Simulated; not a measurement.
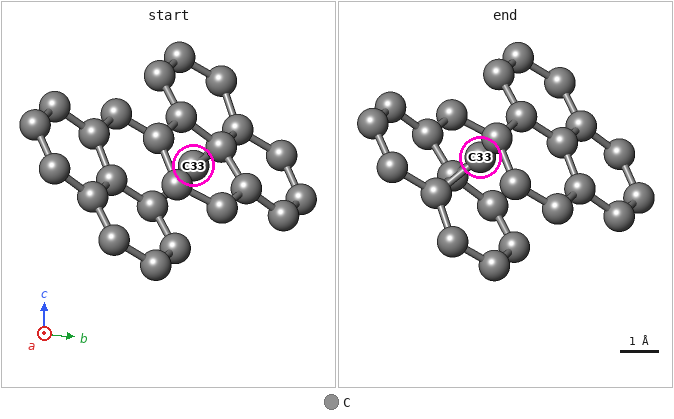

The two relaxed end points of a path for a defect cell of composition C (33 atoms in the cell). Style: ball-and-stick. Shown: the atoms within 3.7 Å of the middle of the path, along the a axis. The moving atom is ringed, with any periodic copies. Bonds to atoms that aren't drawn are left out.

Theory: DFT PBE+D3(BJ), scalar-relativistic, plane waves, PAW.

Settings: plane-wave cutoff 420 eV; k-point mesh 2 × 2 × 2; Gaussian smearing 0.02 eV; 5 movable images; climbing image.

What barrier does the band find between them, and by what path?

Answer. The barrier is about 1.15 eV in both directions, with image 3 at the top; the ends have the same energy. A C atom travels furthest, 1.36 Å from end to end, roughly along [−1 −3 0], on a path that bends up to 0.18 Å away from the straight line. At the highest image its nearest neighbour (C) is 1.99 Å away, against 1.48 Å at the start, and the surrounding atoms stand up to 0.11 Å off the mean of their end positions. Breaking: 2 C–C (1.48–1.52 → 2.59–2.80 Å). Forming: 2 C–C (2.59–2.80 → 1.48–1.52 Å). The band converged in 7 iterations. The largest component of the band force went from 1.2 to 0.03 eV/Å. The climbing image converged on the top of the path. Its curvatures weren't checked.

Energies of the converged images:

```tsv
image	path (Å)	E (eV)
0	0.00	0.000
1	0.31	0.153
2	0.62	0.598
3	0.93	1.146
4	1.24	0.598
5	1.55	0.153
6	1.87	0.000
```

The geometry at the top of the path:

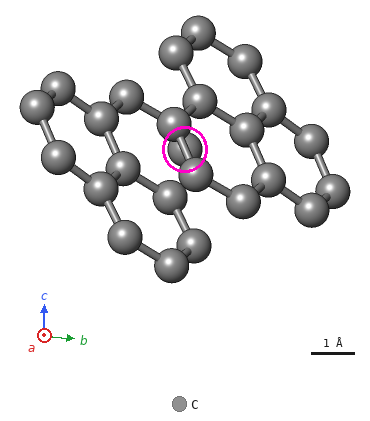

Limits of the set-up: the periodic images lie only 6.6 Å apart, so the values are limited by the cell's size.

The run took 3.4 min on 4 threads of Arm Neoverse V1 (shared host), peak memory 1.3 GiB.
